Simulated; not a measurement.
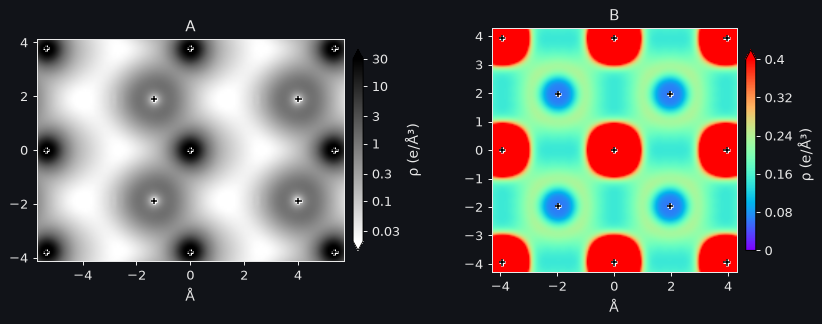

The valence electron density of 2 systems, each on a plane through atoms (crosses mark nuclei in the plane).

The calculation used an electronic-structure code, DFT PBEsol, scalar-relativistic, plane waves, PAW.

System 1: TiAl3, the (110) plane of the standardised cell. Space group P2/m; a cell that goes back to a database of computed crystals (as listed there, or changed since), not necessarily the ambient phase; computed without spin polarisation.

```cif
data_structure
_symmetry_space_group_name_H-M 'P 1'
_symmetry_Int_Tables_number 1
_cell_length_a 5.3651
_cell_length_b 5.8114
_cell_length_c 3.9483
_cell_angle_alpha 90.000
_cell_angle_beta 90.000
_cell_angle_gamma 89.817
_cell_volume 123.10
loop_
_atom_site_label
_atom_site_type_symbol
_atom_site_fract_x
_atom_site_fract_y
_atom_site_fract_z
_atom_site_occupancy
Ti1 Ti 0.00000 0.00000 0.00000 1
Ti2 Ti 0.50000 0.50000 0.00000 1
Al1 Al 0.75000 0.25000 0.50000 1
Al2 Al 0.25000 0.75000 0.50000 1
Al3 Al 0.50000 0.00000 0.00000 1
Al4 Al 0.00000 0.50000 0.00000 1
Al5 Al 0.25000 0.25000 0.50000 1
Al6 Al 0.75000 0.75000 0.50000 1
```

System 2: ZnS, the (101) plane of the conventional cell. Space group F-43m.

```
CELL_PARAMETERS angstrom
5.35652 0.00000 0.00000
0.00000 0.00000 -5.35652
0.00000 5.35652 0.00000
ATOMIC_POSITIONS crystal
Zn 0.50000 0.50000 0.00000
Zn 0.00000 0.50000 0.50000
Zn 0.00000 0.00000 0.00000
Zn 0.50000 0.00000 0.50000
S 0.75000 0.75000 0.25000
S 0.25000 0.75000 0.75000
S 0.25000 0.25000 0.25000
S 0.75000 0.25000 0.75000
```

### Match each panel to its system.

Panel A is system 2, ZnS: the plane holds Zn and S. Zn–S (2.32 Å): ρ at the midpoint is about 0.53 e/Å³. Panel B is system 1, TiAl3: the plane holds Ti and Al. Ti–Al (2.79 Å): the density is about 0.21 e/Å³ at the midpoint.

Wall times: PBEsol cell relaxation (2 atoms), 8.5 s on 2 threads of Arm Neoverse V1; PBEsol single point (4 atoms), 44 s on one thread of Intel Xeon Platinum 8259CL (Skylake/Cascade Lake). Launch command of the longer: `dft run input.yaml --threads 1 --pin off --max-ram 2560MiB --backend cpu --events-out ev --progress --plain --runs-dir out`. This isn't a like-for-like benchmark. The hosts were shared, so the times are rough. The program was a development build.
